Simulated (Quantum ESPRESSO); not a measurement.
System: SnS₂ (space group P6_3mc).

Calculation (Quantum ESPRESSO 7.5): plane-wave DFT, no spin polarisation; energies at scaled volumes of the given cell, shape and fractions fixed, counted from the fit's minimum, third-order Birch-Murnaghan fit. All runs: no spin polarisation.

k mesh 8×8×3; occupations Fermi–Dirac; smearing width 0.05 eV; wave cutoff 925.2 eV; density cutoff 7401 eV.

Settings that differ: PBEsol: potentials GBRV-1.5-PBEsol; LDA: potentials GBRV-1.5-LDA.

Describe the result: the energy against volume, with one curve for each functional. The cases: PBEsol; LDA.

The fitted equilibrium volumes, smallest first, are LDA 23.367, PBEsol 23.879 Å³/atom. The fitted bulk moduli, smallest first, are PBEsol 75.9, LDA 80.6 GPa.

PBEsol:
| volume (Å³/atom) | energy (meV/atom) |
| --- | --- |
| 22.62 | 17.44 |
| 23.10 | 6.39 |
| 23.58 | 0.89 |
| 24.06 | 0.33 |
| 24.55 | 4.18 |
| 25.03 | 11.95 |
| 25.51 | 23.21 |

LDA:
| volume (Å³/atom) | energy (meV/atom) |
| --- | --- |
| 22.62 | 6.38 |
| 23.10 | 0.78 |
| 23.58 | 0.49 |
| 24.06 | 4.94 |
| 24.55 | 13.61 |
| 25.03 | 25.99 |
| 25.51 | 41.69 |

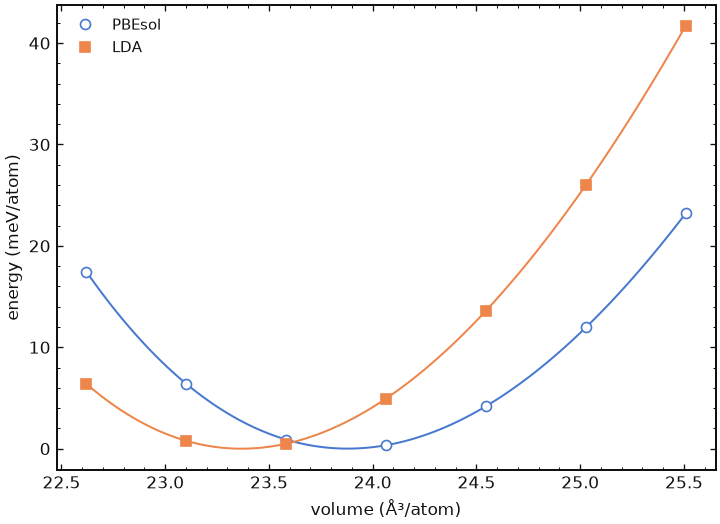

Note: shape and atomic fractions are frozen while scaling, which makes layered, chain and framework solids too stiff.

Wall-clock times with 6 atoms in the input: PBEsol single point (7 runs), 71 to 83 s each; LDA single point (7 runs), 88 s to 1.9 min each; PBEsol equation of state, 8.9 min; LDA equation of state, 12 min. They ran on 2 MPI ranks of Intel Xeon 6975P-C (Granite Rapids) or Intel Xeon Platinum 8375C (Ice Lake). This isn't a like-for-like benchmark. The hosts were shared with other jobs, which can slow a run.
